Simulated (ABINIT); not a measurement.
**Run report: Al$_{2}$O$_{3}$, geometry relaxation (part 3 of 4)**

The same run, continued: Al$_{2}$O$_{3}$ (P-6m2, 5 atoms in the cell); Kohn-Sham DFT of a periodic cell, r2SCAN, JTH PAW PBE v2.0, no spin polarisation (ABINIT 10.8.3); cutoff 761.92 eV, 7×7×2 k-mesh, fermi-dirac of 0.05 eV. The structure derives from a Materials Project entry.

Geometry of the input (Å; fractional positions):
```
2.8843  0.0000  0.0000
-1.4422  2.4979  0.0000
0.0000  0.0000  9.3368
Al 0.0000  0.0000  0.8500
Al 0.0000  0.0000  0.1500
O  0.3333  0.6667  0.7777
O  0.6667  0.3333  0.0000
O  0.3333  0.6667  0.2223
```

The program's output, continued:
```
 Cartesian coordinates (xcart) [bohr]
 -1.91456727397664E-31  1.54499087994560E-27  1.48939695507564E+01
 -7.96395559401572E-28  9.00284712405677E-28  2.62767432231304E+00
 -6.24156541410495E-11  3.11814212932923E+00  1.36392506524236E+01
  2.70039029657521E+00  1.55907106466462E+00  1.94529324571640E-15
 -6.24156541410495E-11  3.11814212932923E+00  3.88239322064583E+00
 Reduced coordinates (xred)
  1.65126027310815E-28  3.30322954260364E-28  8.50032660100361E-01
 -5.12177700158878E-29  1.92483146494532E-28  1.49967339899639E-01
  3.33333333333333E-01  6.66666666666667E-01  7.78423003642198E-01
  6.66666666666667E-01  3.33333333333333E-01  1.11022302462516E-16
  3.33333333333333E-01  6.66666666666667E-01  2.21576996357803E-01
 Cartesian forces (fcart) [Ha/bohr]; max,rms= 1.32300E-03 5.05189E-04 (free atoms)
 -2.79196923285759E-28 -3.91472159986712E-28  1.32300321722279E-03
 -2.79196923285759E-28 -4.49041595278054E-28 -1.32300321722279E-03
  6.18221758704179E-28  1.56588863993687E-27 -4.04697024979286E-04
 -7.97705495102167E-29 -3.33902724691379E-28  7.58941520739853E-20
  1.99426373775541E-29 -3.91472159980724E-28  4.04697024979286E-04
 Gradient of E wrt nuclear positions in reduced coordinates (gred)
  1.50788132496646E-27  1.07705808926175E-27 -2.31811912151028E-02
  1.50788132496646E-27  1.34632261157719E-27  2.31811912151028E-02
 -3.33888007671144E-27 -5.65455496862421E-27  7.09095714817775E-03
  4.30823235704702E-28  1.34632261157719E-27 -1.32979030468895E-18
 -1.07705808926175E-28  1.88485165620807E-27 -7.09095714817775E-03
 Scale of Primitive Cell (acell) [bohr]
  5.40078059321283E+00  5.40078059326445E+00  1.75216438730695E+01
 Real space primitive translations (rprimd) [bohr]
  5.40078059321283E+00  0.00000000000000E+00  0.00000000000000E+00
 -2.70039029670004E+00  4.67721319399385E+00  0.00000000000000E+00
  0.00000000000000E+00  0.00000000000000E+00  1.75216438730695E+01
 Unitary Cell Volume (ucvol) [Bohr^3]=  4.42607276616441E+02
 Angles (23,13,12)= [degrees]
  9.00000000000000E+01  9.00000000000000E+01  1.20000000000831E+02
 Lengths [Bohr]
  5.40078059321283E+00  5.40078059326445E+00  1.75216438730695E+01
 Stress tensor in cartesian coordinates (strten) [Ha/bohr^3]
 -2.50958104299273E-06  1.58195697385655E-14  0.00000000000000E+00
  1.58195697385655E-14 -2.50958104486753E-06  0.00000000000000E+00
  0.00000000000000E+00  0.00000000000000E+00  9.37661263921232E-06
 Total energy (etotal) [Ha]= -4.88580509558964E+01

 Difference of energy with previous step (new-old):
           Absolute (Ha)=-1.28700E-05
           Relative     =-2.63415E-07

--- Iteration: ( 5/60) Internal Cycle: (1/1)
--------------------------------------------------------------------------------

---SELF-CONSISTENT-FIELD CONVERGENCE--------------------------------------------

--- !BeginCycle
iteration_state: {dtset: 1, itime: 5, icycle: 1, }
solver: {iscf: 17, nstep: 100, nline: 4, wfoptalg: 10, }
tolerances: {tolvrs: 1.00E-07, }
...

     iter   Etot(hartree)      deltaE(h)  residm     nres2
 ETOT  1  -48.858118952757    -4.886E+01 5.582E-03 4.458E-02
 ETOT  2  -48.858046741583     7.221E-05 2.486E-06 8.250E-03
 ETOT  3  -48.858045051642     1.690E-06 6.781E-07 3.593E-04
 ETOT  4  -48.858050190845    -5.139E-06 8.624E-07 1.270E-04
 ETOT  5  -48.858051302306    -1.111E-06 2.717E-07 5.134E-05
 ETOT  6  -48.858054378188    -3.076E-06 6.211E-07 2.004E-05
 ETOT  7  -48.858055317156    -9.390E-07 3.166E-07 1.220E-05
 ETOT  8  -48.858056268748    -9.516E-07 2.460E-07 4.553E-06
 ETOT  9  -48.858056507429    -2.387E-07 1.196E-07 1.892E-06
 ETOT 10  -48.858056655350    -1.479E-07 3.616E-08 1.204E-06
 ETOT 11  -48.858056724836    -6.949E-08 5.091E-08 2.128E-07
 ETOT 12  -48.858056736198    -1.136E-08 1.683E-08 4.596E-08

 At SCF step   12       nres2   =  4.60E-08 < tolvrs=  1.00E-07 =>converged.

Result for kinetic energy density :

--------------------------------------------------------------------------------
 Total kinetic energy density [Ha/Bohr^3]
)     Maximum=    2.7783E+00  at reduced coord.    0.3500    0.6750    0.7760
)     Minimum=    2.0305E-05  at reduced coord.    0.6500    0.3250    0.4960
   Integrated=    2.5319E+01
--------------------------------------------------------------------------------

 Cartesian components of stress tensor (hartree/bohr^3)
  sigma(1 1)= -9.44328540E-07  sigma(3 2)=  0.00000000E+00
  sigma(2 2)= -9.44328542E-07  sigma(3 1)=  0.00000000E+00
  sigma(3 3)=  8.38341722E-07  sigma(2 1)=  1.58834594E-14

--- !ResultsGS
iteration_state: {dtset: 1, itime: 5, icycle: 1, }
comment   : Summary of ground state results
lattice_vectors:
- [  5.4002454,   0.0000000,   0.0000000, ]
- [ -2.7001227,   4.6767497,   0.0000000, ]
- [  0.0000000,   0.0000000,  17.5071982, ]
lattice_lengths: [   5.40025,    5.40025,   17.50720, ]
lattice_angles: [ 90.000,  90.000, 120.000, ] # degrees, (23, 13, 12)
lattice_volume:   4.4215472E+02
convergence: {deltae: -1.136E-08, res2:  4.596E-08, residm:  1.683E-08, diffor: null, }
etotal    :  -4.88580567E+01
entropy   :   0.00000000E+00
fermie    :   1.65572372E-01
cartesian_stress_tensor: # hartree/bohr^3
- [ -9.44328540E-07,   1.58834594E-14,   0.00000000E+00, ]
- [  1.58834594E-14,  -9.44328542E-07,   0.00000000E+00, ]
- [  0.00000000E+00,   0.00000000E+00,   8.38341722E-07, ]
pressure_GPa:   1.0300E-02
xred      :
- [ -2.6838E-29,   1.6641E-28,   8.5020E-01, Al]
- [ -2.7012E-28,  -2.9844E-30,   1.4980E-01, Al]
- [  3.3333E-01,   6.6667E-01,   7.7839E-01,  O]
- [  6.6667E-01,   3.3333E-01,   1.1104E-16,  O]
- [  3.3333E-01,   6.6667E-01,   2.2161E-01,  O]
cartesian_forces: # hartree/bohr
- [ -6.98061488E-29,   4.03025988E-29,  -1.13378415E-05, ]
- [ -8.22715326E-29,   4.74994915E-29,   1.13378415E-05, ]
- [ -8.22715326E-29,  -4.13101638E-28,  -2.20868056E-05, ]
- [ -8.22715326E-29,   4.74994915E-29,  -0.00000000E+00, ]
- [  3.16620746E-28,   2.77800056E-28,   2.20868056E-05, ]
force_length_stats: {min:   9.49989829E-29, max:   2.20868056E-05, mean:   1.33698588E-05, }
...

 Integrated electronic density in atomic spheres:
 ------------------------------------------------
 Atom  Sphere_radius  Integrated_density
    1        1.90363          0.87171867
    2        1.90363          0.87171867
    3        1.41465          4.72296516
    4        1.41465          4.61091515
    5        1.41465          4.72296516

---OUTPUT-----------------------------------------------------------------------

 Cartesian coordinates (xcart) [bohr]
 -5.94251769258007E-28  7.78245052473711E-28  1.48846551983216E+01
 -1.45063454586513E-27 -1.39572151073045E-29  2.62254302698567E+00
 -6.24091408227345E-11  3.11783311153135E+00  1.36274759047998E+01
  2.70012267931202E+00  1.55891655576567E+00  1.94391403368025E-15
 -6.24091408227345E-11  3.11783311153135E+00  3.87972232050748E+00
 Reduced coordinates (xred)
 -2.68379988454863E-29  1.66407250299439E-28  8.50202014437999E-01
 -2.70116013417499E-28 -2.98438362115097E-30  1.49797985562001E-01
  3.33333333333333E-01  6.66666666666667E-01  7.78392734772421E-01
  6.66666666666667E-01  3.33333333333333E-01  1.11035130159791E-16
  3.33333333333333E-01  6.66666666666667E-01  2.21607265227580E-01
 Cartesian forces (fcart) [Ha/bohr]; max,rms= 2.20868E-05 9.06549E-06 (free atoms)
 -6.98061488327093E-29  4.03025988182107E-29 -1.13378414626171E-05
 -8.22715325528359E-29  4.74994914643197E-29  1.13378414626171E-05
 -8.22715325528359E-29 -4.13101637902629E-28 -2.20868056123014E-05
 -8.22715325528359E-29  4.74994914643197E-29 -0.00000000000000E+00
  3.16620746491217E-28  2.77800056155779E-28  2.20868056123014E-05
 Gradient of E wrt nuclear positions in reduced coordinates (gred)
  3.76970331241614E-28 -3.76970331241614E-28  1.98493837933145E-04
  4.44286461820474E-28 -4.44286461820474E-28 -1.98493837933145E-04
  4.44286461820474E-28  1.70982971670304E-27  3.86678084018390E-04
  4.44286461820474E-28 -4.44286461820474E-28 -0.00000000000000E+00
 -1.70982971670304E-27 -4.44286461820474E-28 -3.86678084018390E-04
 Scale of Primitive Cell (acell) [bohr]
  5.40024535868645E+00  5.40024535873806E+00  1.75071982253073E+01
 Real space primitive translations (rprimd) [bohr]
  5.40024535868645E+00  0.00000000000000E+00  0.00000000000000E+00
 -2.70012267943684E+00  4.67674966729702E+00  0.00000000000000E+00
  0.00000000000000E+00  0.00000000000000E+00  1.75071982253073E+01
 Unitary Cell Volume (ucvol) [Bohr^3]=  4.42154719947793E+02
 Angles (23,13,12)= [degrees]
  9.00000000000000E+01  9.00000000000000E+01  1.20000000000831E+02
 Lengths [Bohr]
  5.40024535868645E+00  5.40024535873806E+00  1.75071982253073E+01
 Stress tensor in cartesian coordinates (strten) [Ha/bohr^3]
 -9.44328540363978E-07  1.58834593966285E-14  0.00000000000000E+00
  1.58834593966285E-14 -9.44328542245936E-07  0.00000000000000E+00
  0.00000000000000E+00  0.00000000000000E+00  8.38341721610394E-07
 Total energy (etotal) [Ha]= -4.88580567361979E+01

 Difference of energy with previous step (new-old):
           Absolute (Ha)=-5.78030E-06
           Relative     =-1.18308E-07

 At Broyd/MD step   5, gradients are converged :
  max grad (force/stress) = 9.4433E-05 < tolmxf= 2.0000E-04 ha/bohr (free atoms)

================================================================================

 ----iterations are completed or convergence reached----

 Mean square residual over all n,k,spin=   69.610E-11; max=  16.831E-09
 reduced coordinates (array xred) for    5 atoms
      -0.000000000000      0.000000000000      0.850202014438
      -0.000000000000     -0.000000000000      0.149797985562
       0.333333333333      0.666666666667      0.778392734772
       0.666666666667      0.333333333333      0.000000000000
       0.333333333333      0.666666666667      0.221607265228
 rms dE/dt=  1.5871E-04; max dE/dt=  3.8668E-04; dE/dt below (all hartree)
    1      -0.000000000000      0.000000000000      0.000198493838
    2       0.000000000000      0.000000000000     -0.000198493838
    3       0.000000000000      0.000000000000      0.000386678084
    4       0.000000000000      0.000000000000      0.000000000000
    5      -0.000000000000      0.000000000000     -0.000386678084

 cartesian coordinates (angstrom) at end:
    1     -0.00000000000000     0.00000000000000     7.87662031775708
    2     -0.00000000000000    -0.00000000000000     1.38779000355190
    3     -0.00000000003303     1.64988622890188     7.21134968605753
    4      1.42884338756493     0.82494311445094     0.00000000000000
    5     -0.00000000003303     1.64988622890188     2.05306063525144

 cartesian forces (hartree/bohr) at end:
    1     -0.00000000000000     0.00000000000000    -0.00001133784146
    2     -0.00000000000000     0.00000000000000     0.00001133784146
    3     -0.00000000000000    -0.00000000000000    -0.00002208680561
    4     -0.00000000000000     0.00000000000000    -0.00000000000000
    5      0.00000000000000     0.00000000000000     0.00002208680561
 frms,max,avg= 9.0654923E-06 2.2086806E-05   0.000E+00  0.000E+00  0.000E+00 h/b

 cartesian forces (eV/Angstrom) at end:
    1     -0.00000000000000     0.00000000000000    -0.00058301524912
    2     -0.00000000000000     0.00000000000000     0.00058301524912
    3     -0.00000000000000    -0.00000000000000    -0.00113574920930
    4     -0.00000000000000     0.00000000000000    -0.00000000000000
    5      0.00000000000000     0.00000000000000     0.00113574920930
 frms,max,avg= 4.6616636E-04 1.1357492E-03   0.000E+00  0.000E+00  0.000E+00 e/A
 length scales=  5.400245358686  5.400245358738 17.507198225307 bohr
              =  2.857686775163  2.857686775190  9.264410321309 angstroms
 Fermi (or HOMO) energy (eV) =   4.50545   Average Vxc (eV)=  -8.59062
 Eigenvalues (   eV  ) for nkpt=  16  k points:
 kpt#   1, nband= 16, wtk=  0.01020, kpt=  0.0000  0.0000  0.0000 (reduced coord)
 -18.58689  -17.49960  -16.30564   -3.85429   -0.88025   -0.26534   -0.26534   -0.00727
  -0.00727    0.72256    0.72256    1.03858    7.15593    9.67027   10.29776   11.50620
 prteigrs : prtvol=0 or 1, do not print more k-points.

--- !EnergyTerms
iteration_state     : {dtset: 1, itime: 5, icycle: 1, }
comment             : Components of total free energy in Hartree
kinetic             :  2.53191441666238E+01
hartree             :  4.10538832276670E+01
xc                  : -1.12674693544655E+01
Ewald energy        : -1.17681641848167E+01
psp_core            :  3.51268267065269E-01
local_psp           : -1.01025408952808E+02
PAW spherical_terms :  8.47874714924076E+00
internal            : -4.88579996814932E+01
'-kT*entropy'       :  1.87942306218436E-15
total_energy        : -4.88579996814932E+01
total_energy_eV     : -1.32949390053913E+03
...

--- !EnergyTermsDC
iteration_state     : {dtset: 1, itime: 5, icycle: 1, }
comment             : '"Double-counting" decomposition of free energy'
band_energy         : -4.57951960147865E+00
Ewald energy        : -1.17681641848167E+01
psp_core            :  3.51268267065269E-01
xc_dc               : -3.75581033269627E+01
PAW spherical_terms :  4.69646210999498E+00
internal            : -4.88580567361979E+01
'-kT*entropy'       :  1.87942306218436E-15
total_energy_dc     : -4.88580567361979E+01
total_energy_dc_eV  : -1.32949545307673E+03
...

--- !EnergyTermsWithPAWCore
iteration_state     : {dtset: 1, itime: 5, icycle: 1, }
comment             : 'Components of total free energy, including PAW core contributions'
Total energy        : -7.12080245411316E+02
Total energy DC     : -7.12080302466020E+02
Total energy (eV)   : -1.93766905960202E+04
Total energy DC (eV): -1.93766921485579E+04
...

 rms coord change=  2.6867E-04   atom, delta coord (reduced):
     1       -0.000000000000      0.000000000000      0.000194344439
     2       -0.000000000000     -0.000000000000     -0.000194344439
     3        0.000000000000      0.000000000000      0.000709654768
     4        0.000000000000      0.000000000000      0.000000000000
     5        0.000000000000      0.000000000000     -0.000709654768

 Cartesian components of stress tensor (hartree/bohr^3)
  sigma(1 1)= -9.44328540E-07  sigma(3 2)=  0.00000000E+00
  sigma(2 2)= -9.44328542E-07  sigma(3 1)=  0.00000000E+00
  sigma(3 3)=  8.38341722E-07  sigma(2 1)=  1.58834594E-14

-Cartesian components of stress tensor (GPa)         [Pressure=  1.0300E-02 GPa]
- sigma(1 1)= -2.77831049E-02  sigma(3 2)=  0.00000000E+00
- sigma(2 2)= -2.77831049E-02  sigma(3 1)=  0.00000000E+00
- sigma(3 3)=  2.46648650E-02  sigma(2 1)=  4.67307509E-10

== END DATASET(S) ==============================================================
================================================================================

 -outvars: echo values of variables after computation  --------
            acell      5.4002453587E+00  5.4002453587E+00  1.7507198225E+01 Bohr
           etotal     -4.8858056736E+01
            fcart     -6.9806148833E-29  4.0302598818E-29 -1.1337841463E-05
                      -8.2271532553E-29  4.7499491464E-29  1.1337841463E-05
                      -8.2271532553E-29 -4.1310163790E-28 -2.2086805612E-05
                      -8.2271532553E-29  4.7499491464E-29 -0.0000000000E+00
                       3.1662074649E-28  2.7780005616E-28  2.2086805612E-05
            rprim      1.0000000000E+00  0.0000000000E+00  0.0000000000E+00
                      -5.0000000001E-01  8.6602540378E-01  0.0000000000E+00
                       0.0000000000E+00  0.0000000000E+00  1.0000000000E+00
           strten     -9.4432854036E-07 -9.4432854225E-07  8.3834172161E-07
                       0.0000000000E+00  0.0000000000E+00  1.5883459397E-14
           xangst     -3.1446449362E-28  4.1182954599E-28  7.8766203178E+00
                      -7.6764274250E-28 -7.3858401574E-30  1.3877900036E+00
                      -3.3025495053E-11  1.6498862289E+00  7.2113496861E+00
                       1.4288433876E+00  8.2494311445E-01  1.0286750059E-15
                      -3.3025495053E-11  1.6498862289E+00  2.0530606353E+00
             xred     -2.6837998845E-29  1.6640725030E-28  8.5020201444E-01
                      -2.7011601342E-28 -2.9843836212E-30  1.4979798556E-01
                       3.3333333333E-01  6.6666666667E-01  7.7839273477E-01
                       6.6666666667E-01  3.3333333333E-01  1.1103513016E-16
                       3.3333333333E-01  6.6666666667E-01  2.2160726523E-01
 Calculation completed.
```

Trajectory as extended XYZ (Å, eV, eV/Å), 5 frames, from step=0 to step=4:
```
5
Lattice="2.8843 0.0000 0.0000 -1.4422 2.4979 0.0000 0.0000 0.0000 9.3368" Properties=species:S:1:pos:R:3:forces:R:3 step=0 energy=-1329.46901
Al    0.0000    0.0000    7.9363    0.0000   0.0000  -0.1657
Al    0.0000    0.0000    1.4004    0.0000   0.0000   0.1657
O     0.0000    1.6653    7.2610    0.0000   0.0000   0.4138
O     1.4422    0.8326    0.0000    0.0000   0.0000   0.0000
O     0.0000    1.6653    2.0757    0.0000   0.0000  -0.4138
5
Lattice="2.8697 0.0000 0.0000 -1.4349 2.4852 0.0000 0.0000 0.0000 9.3082" Properties=species:S:1:pos:R:3:forces:R:3 step=1 energy=-1329.48968
Al    0.0000    0.0000    7.9103    0.0000   0.0000   0.0418
Al    0.0000    0.0000    1.3979    0.0000   0.0000  -0.0418
O     0.0000    1.6568    7.2431    0.0000   0.0000   0.1475
O     1.4349    0.8284    0.0000    0.0000   0.0000   0.0000
O     0.0000    1.6568    2.0651    0.0000   0.0000  -0.1475
5
Lattice="2.8587 0.0000 0.0000 -1.4294 2.4757 0.0000 0.0000 0.0000 9.2790" Properties=species:S:1:pos:R:3:forces:R:3 step=2 energy=-1329.49495
Al    0.0000    0.0000    7.8862    0.0000   0.0000   0.1172
Al    0.0000    0.0000    1.3928    0.0000   0.0000  -0.1172
O     0.0000    1.6505    7.2231    0.0000   0.0000  -0.0289
O     1.4294    0.8252    0.0000    0.0000   0.0000   0.0000
O     0.0000    1.6505    2.0559    0.0000   0.0000   0.0289
5
Lattice="2.8580 0.0000 0.0000 -1.4290 2.4751 0.0000 0.0000 0.0000 9.2721" Properties=species:S:1:pos:R:3:forces:R:3 step=3 energy=-1329.49530
Al    0.0000    0.0000    7.8815    0.0000   0.0000   0.0680
Al    0.0000    0.0000    1.3905    0.0000   0.0000  -0.0680
O     0.0000    1.6501    7.2176    0.0000   0.0000  -0.0208
O     1.4290    0.8250    0.0000    0.0000   0.0000   0.0000
O     0.0000    1.6501    2.0545    0.0000   0.0000   0.0208
5
Lattice="2.8577 0.0000 0.0000 -1.4288 2.4748 0.0000 0.0000 0.0000 9.2644" Properties=species:S:1:pos:R:3:forces:R:3 step=4 energy=-1329.49545
Al    0.0000    0.0000    7.8766    0.0000   0.0000  -0.0006
Al    0.0000    0.0000    1.3878    0.0000   0.0000   0.0006
O     0.0000    1.6499    7.2114    0.0000   0.0000  -0.0011
O     1.4288    0.8249    0.0000    0.0000   0.0000   0.0000
O     0.0000    1.6499    2.0531    0.0000   0.0000   0.0011
```

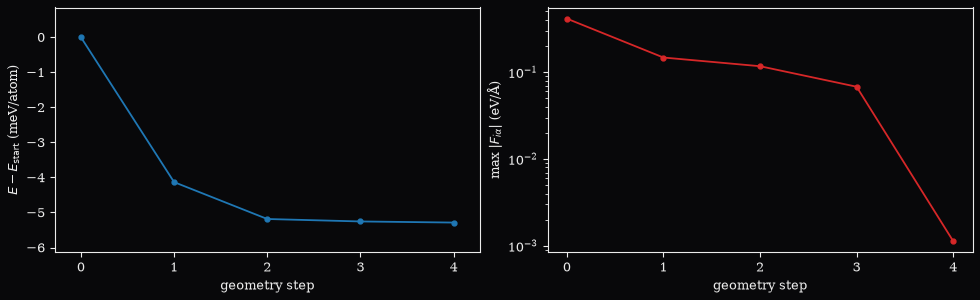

*Progress of the relaxation, step by step (steps are counted from 0).*

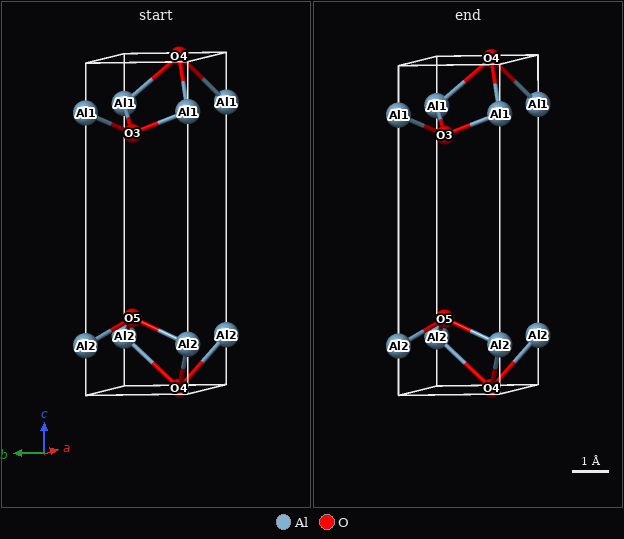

*Before (left) and after (right) the relaxation, at one scale (ball-and-stick view of the cell of the calculation, seen at an oblique angle).*

The energy falls by 5.3 meV per atom in 4 geometry steps. Largest force component: 0.41 eV/Å at the start, 0.0011 eV/Å at the end. The largest moves relative to the cell, 0.007 Å, are those of O3 and O5. Largest moves by element: O 0.007 Å, Al 0.002 Å. The volume changes by −2.6 %, with a = b 2.884 → 2.858 Å (−0.9 %), c 9.337 → 9.264 Å (−0.8 %). Among the contacts that change: Al1–O4 2.176 → 2.156 Å, Al1–O3 1.797 → 1.779 Å. The space group stays P-6m2 (No. 187). (Atoms are counted from 1 in the order of the input.)

The r2SCAN cell relaxation behind this (5 atoms in its input) took 6.1 min (wall time) on 4 MPI ranks of Intel Xeon Platinum 8259CL (Skylake/Cascade Lake). The command was `mpirun --bind-to none -np 4 abinit run.abi > log 2>&1`. The host was shared with other jobs, which can slow a run.
